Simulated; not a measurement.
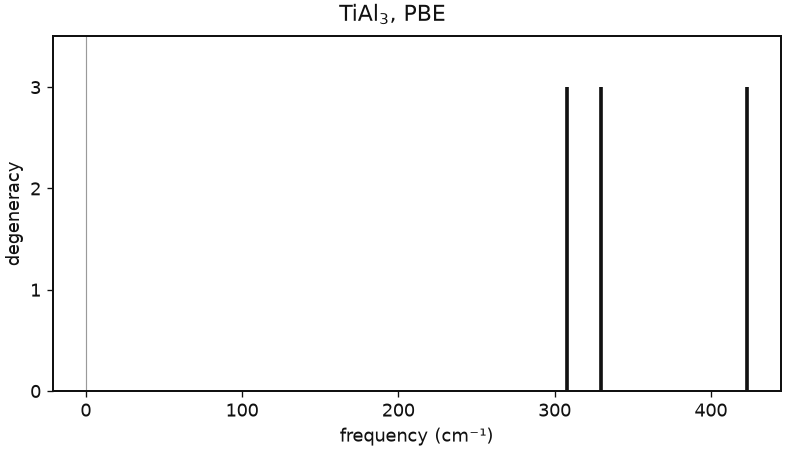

The picture above shows the zone-centre optical phonon frequencies (the three acoustic modes are left out) for TiAl₃, space group Pm-3m (No. 221).

Structure:
```
Ti Al
1.0
     3.81194    0.00000    0.00000
     0.00000    3.81194    0.00000
     0.00000    0.00000    3.81194
Ti Al
1 3
Direct
  0.00000 0.00000 0.00000
  0.50000 0.50000 0.00000
  0.50000 0.00000 0.50000
  0.00000 0.50000 0.50000
```

Method: harmonic phonon frequencies at the zone centre with atoms at rest in the given cell, without the long-range term of polar modes, the three translations left out, imaginary frequencies are negative; plane waves with PAW datasets, Γ-centred k mesh. Level: PBE, no spin polarisation.

```csv
setting,value
wave cutoff,420 eV
k mesh,12×12×12
occupations,Fermi–Dirac
smearing width,0.15 eV
pressure,18 GPa
phonon method,linear response
```

What do the frequencies say about stability?

No frequency is imaginary, so the structure is stable to these displacements (zone-boundary modes weren't tested here).

Where does the highest mode lie?

The highest mode lies at 423.4 cm⁻¹.

List the optical modes with their degeneracies.

307.9 (×3), 329.9 (×3), 423.4 (×3) cm⁻¹.

Keep in mind: metal sensitive to the k mesh.

Cost: the PBE phonon run behind this took 97 s of wall time on one thread of Intel Xeon Platinum 8175M (Skylake/Cascade Lake), with a peak memory of 1.3 GiB. The command was `dft run input.yaml --threads 1 --pin off --max-ram 3072MiB --backend cpu --events-out ev --progress --plain --runs-dir out`. The host was shared, and the program was a development build.
